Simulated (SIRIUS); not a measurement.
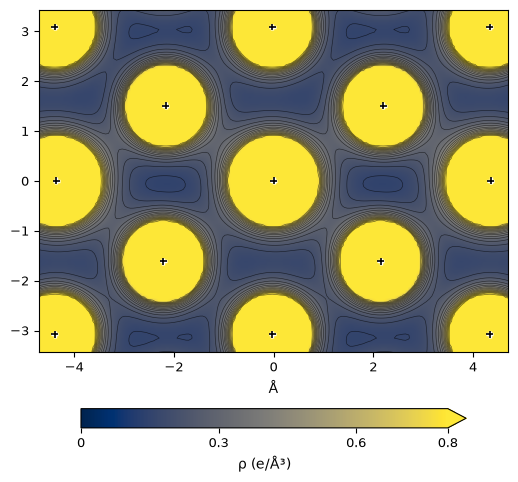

The total electron density on a plane through atoms (crosses mark nuclei in the plane).

All numbers below come from Kohn-Sham DFT of a periodic cell, PBEsol, all-electron FP-LAPW in SIRIUS 7.12.0.

Candidates:
A. Te₂Mo, a = 3.52 Å, b = 3.52 Å, c = 13.97 Å, α = 90.00°, β = 90.00°, γ = 120.00°. Space group P6₃/mmc.
B. MnS, a = 3.50 Å, b = 3.50 Å, c = 3.50 Å, α = 60.00°, β = 60.00°, γ = 60.00°. Space group P1; a cell that goes back to a database of computed crystals (as listed there, or changed since), not necessarily the ambient phase; not relaxed (largest force 1.4 eV/Å); spin-polarised.
C. Cu₃Sn, a = 4.36 Å, b = 4.36 Å, c = 4.36 Å, α = 60.00°, β = 60.00°, γ = 60.00°. Space group P1; a cell that goes back to a database of computed crystals (as listed there, or changed since), not necessarily the ambient phase; not relaxed (largest force 0.4 eV/Å).

Q: Which candidate gave the map?

A: Candidate C: Cu₃Sn on the (101̄) plane of the conventional cell, which holds Sn and Cu. Cu–Cu (2.62 Å): ρ at the midpoint is about 0.24 e/Å³. Cu–Sn (2.64 Å): ρ at the midpoint is about 0.31 e/Å³.

Run times: 3 timed runs behind this (PBEsol single point; inputs of 2 to 6 atoms) took 6.6 to 23 min of wall time each, on 1 to 2 threads of Arm Neoverse V2 or Intel Xeon 6975P-C (Granite Rapids). The hosts were shared with other jobs, which can slow a run.
